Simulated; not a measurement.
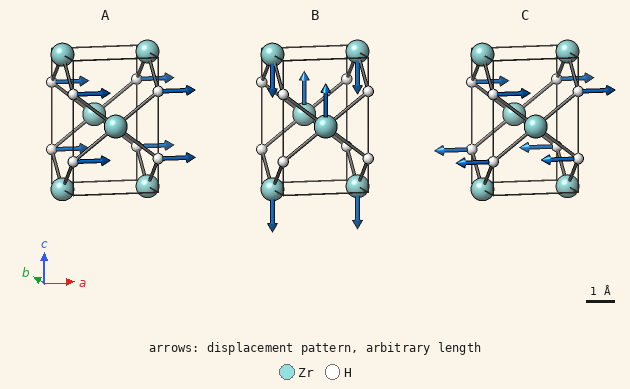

Modes of a crystal of ZrH, space group P4₂/mmc (No. 131), at the zone centre (one member of each degenerate set). Displacements are drawn as blue arrows; their common scale and sign are arbitrary. Style: ball-and-stick. Shown: the cell of the calculation, slightly off an axis.

Theory: DFT PBE, scalar-relativistic, plane waves, PAW.

The frequencies depend somewhat on the k-mesh and the smearing.

**Which are infrared-active and which Raman-active?**

A is E_u, infrared-active by symmetry (1164 cm⁻¹). B is B₂u, silent by symmetry (neither infrared- nor Raman-active) (184 cm⁻¹). C is E_g, Raman-active by symmetry (1231 cm⁻¹). The crystal has a centre of inversion, so no mode is both. In a metal the free carriers screen the infrared response.

Cost: the PBE phonon run behind this took 84 s on one thread (processor not recorded). The program was a development build.
